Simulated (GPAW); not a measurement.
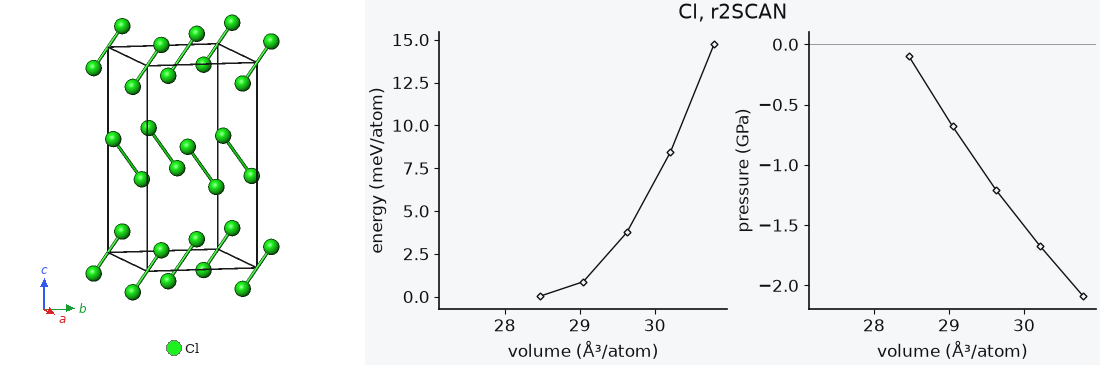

Plotted: energy and pressure against volume for Cl, space group Cmce (No. 64). The conventional cell is drawn beside the plot.

Cell as given: a = 3.867 Å, b = 3.867 Å, c = 8.210 Å, α = 90.00°, β = 90.00°, γ = 71.16°; 4 atoms.

How it was computed, with GPAW 26.7.0: PAW DFT in plane waves, on a grid or in atomic orbitals, no spin polarisation; energies at scaled volumes of the given cell, shape and fractions fixed, counted from the fit's minimum, third-order Birch-Murnaghan fit. Level: r2SCAN.

k mesh 6×6×3; occupations Fermi–Dirac; smearing width 0.05 eV; potentials GPAW PAW data sets (gpaw data 1.2.1); wave cutoff 600 eV; program settings basis pw.

The points at volume 27.31 Å³/atom and 27.89 Å³/atom are left out of the plot. What values does the calculation give there?

```tsv
volume (Å³/atom)	energy (meV/atom)	pressure (GPa)
27.31	5.36	1.30
27.89	1.41	0.56
```

Keep in mind: the fit and the printed pressures don't fully agree; the atomic fractions, and in a volume scan the shape, are frozen while scaling, which makes layered, chain and framework solids too stiff.

Timing: the r2SCAN equation of state behind this (4 atoms in its input) took 5.1 min (wall time) on 4 MPI ranks of Arm Neoverse V2. The host was shared with other jobs.
